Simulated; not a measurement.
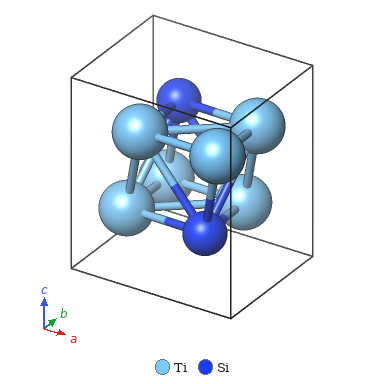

System: Ti₃Si, space group P6_3/mmc (No. 194). The picture shows the cell.

Input of the run:
```
crystal:
  lattice:
    - [5.5158334969, 0.0, 0.0]
    - [-2.7579167485, 4.7768519313, 0.0]
    - [0.0, 0.0, 4.4524528779]
  atoms:
    - { symbol: Ti, position: [0.3427272438, 0.1713636219, 0.75] }
    - { symbol: Ti, position: [0.8286363781, 0.1713636219, 0.75] }
    - { symbol: Ti, position: [0.8286363781, 0.6572727562, 0.75] }
    - { symbol: Ti, position: [0.6572727562, 0.8286363781, 0.25] }
    - { symbol: Ti, position: [0.1713636219, 0.8286363781, 0.25] }
    - { symbol: Ti, position: [0.1713636219, 0.3427272438, 0.25] }
    - { symbol: Si, position: [0.3333333333, 0.6666666667, 0.75] }
    - { symbol: Si, position: [0.6666666667, 0.3333333333, 0.25] }
basis:
  ecutwfc: 420
kpoints:
  mp_grid: { grid: [6, 6, 8] }
hamiltonian:
  xc: lda
scf:
  occupations: { method: fermi_dirac, width: 0.15 }
output:
  eigenvalues: true
phonons:
  method: dfpt
  eigenvectors: true
  qmesh: [2, 2, 2]
  temperatures: { t_max: 1000, t_step: 100 }
  qpath:
    path:
      - [[0.0, 0.0, 0.0], [0.5, 0.0, 0.0], [0.33333333, 0.33333333, 0.0], [0.0, 0.0, 0.0], [0.0, 0.0, 0.5], [0.5, 0.0, 0.5], [0.33333333, 0.33333333, 0.5], [0.0, 0.0, 0.5]]
      - [[0.5, 0.0, 0.5], [0.5, 0.0, 0.0]]
      - [[0.33333333, 0.33333333, 0.5], [0.33333333, 0.33333333, 0.0]]
    npoints: 8
```

Launched with:
```bash
dft run input.yaml --threads 4 --pin off --max-ram 12288MiB --backend cpu --events-out ev --progress --plain --runs-dir out
```

Method: harmonic phonon frequencies at the irreducible points of a q mesh with atoms at rest in the given cell, q in fractions of the reciprocal cell vectors, no long-range term at q = 0, imaginary frequencies are negative, the first points where there are many; plane waves with PAW datasets. Level: LDA, no spin polarisation.

| setting | value |
| --- | --- |
| wave cutoff | 420 eV |
| k mesh | 6×6×8 |
| occupations | Fermi–Dirac |
| smearing width | 0.15 eV |
| pressure | 0 GPa |
| phonon method | linear response |
| q mesh | 2×2×2 |

What does the calculation give for the phonon frequencies at several wave vectors (in fractions of the reciprocal vectors of the given cell)?

Imaginary modes appear at (0 −0.5 0), the softest at 46.8i cm⁻¹, so the structure is dynamically unstable. The highest mode among the wave vectors computed lies at 329.0 cm⁻¹, at (0 −0.5 0).

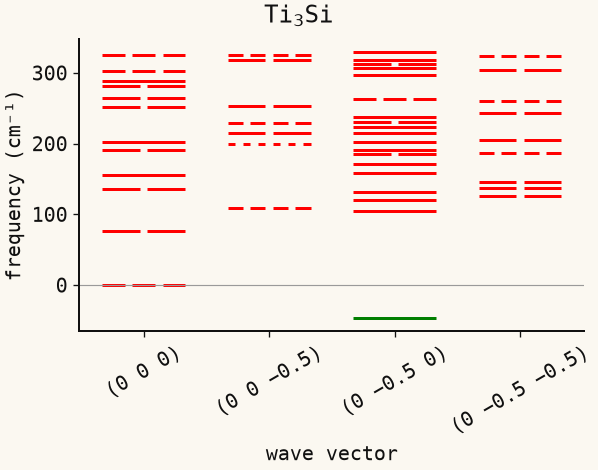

Imaginary frequencies are drawn as negative.

Caveats: metal sensitive to the k mesh; phonon interpolation lacks quadrupole term; vibrations at or below zero.

Timing: the LDA phonon run behind this took 14 min of wall time on 4 threads of Intel Xeon at 2.5 GHz (Skylake/Cascade Lake), with a peak memory of 1.9 GiB. The host was shared, so the time is rough. The program was a development build.
